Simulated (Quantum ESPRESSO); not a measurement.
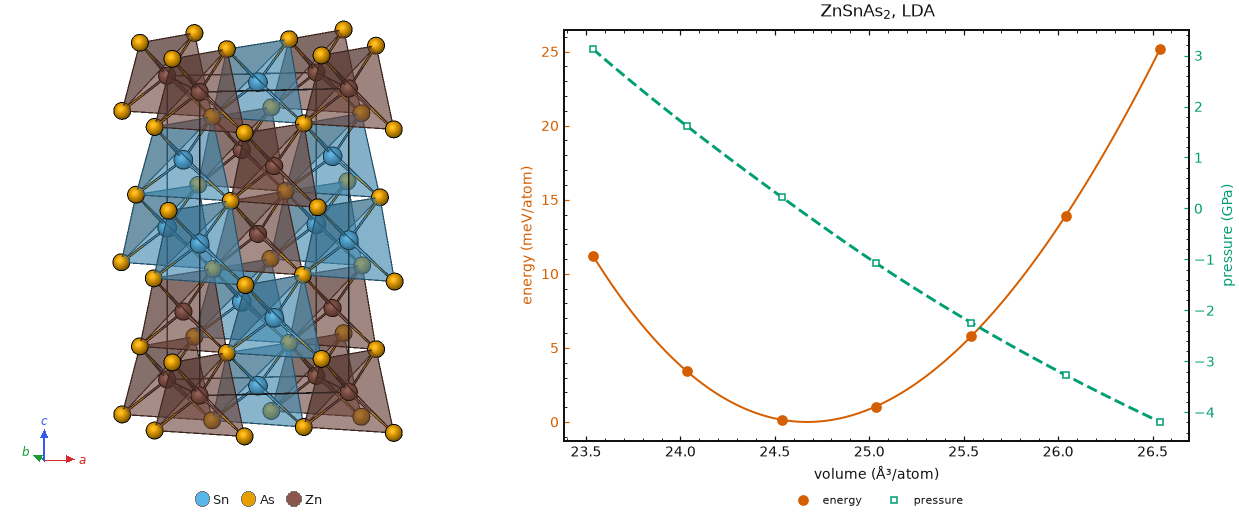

**Figure.** Energy and pressure against volume for ZnSnAs₂, space group I-42d (No. 122). The conventional cell is drawn beside the plot.

A third-order Birch–Murnaghan fit gives V0 = 24.67 Å³/atom, B0 = 64 GPa and B′ = 3.8. The energy is 11.23 meV/atom at volume 23.54 Å³/atom and 25.17 meV/atom at 26.54 Å³/atom; the lowest computed point is at volume 24.54 Å³/atom (0.14 meV/atom). The pressure falls from 3.13 GPa at volume 23.54 Å³/atom to −4.19 GPa at 26.54 Å³/atom, and changes sign near 24.62 Å³/atom.

How it was computed, with Quantum ESPRESSO 7.5: plane-wave DFT, no spin polarisation; energies at scaled volumes of the given cell, shape and fractions fixed, counted from the fit's minimum, third-order Birch-Murnaghan fit. Level: LDA.

k mesh 3×3×3; occupations Fermi–Dirac; smearing width 0.05 eV; potentials GBRV 1.5 LDA; wave cutoff 925.2 eV; density cutoff 7401 eV.

Cell as given: a = 7.166 Å, b = 7.166 Å, c = 7.166 Å, α = 131.81°, β = 131.81°, γ = 70.53°; 8 atoms.

Caveats: coarse k mesh; shape and atomic fractions are frozen while scaling, which makes layered, chain and framework solids too stiff.

Time and hardware: the LDA equation of state behind this (8 atoms in its input) needed 16 min (wall time) on 2 MPI ranks of Intel Xeon 6975P-C (Granite Rapids). The command was `OMP_NUM_THREADS=1 mpirun -n 2 pw.x -nk 2 -in pw.in > pw.out`. The host was shared with other jobs, which can slow a run.
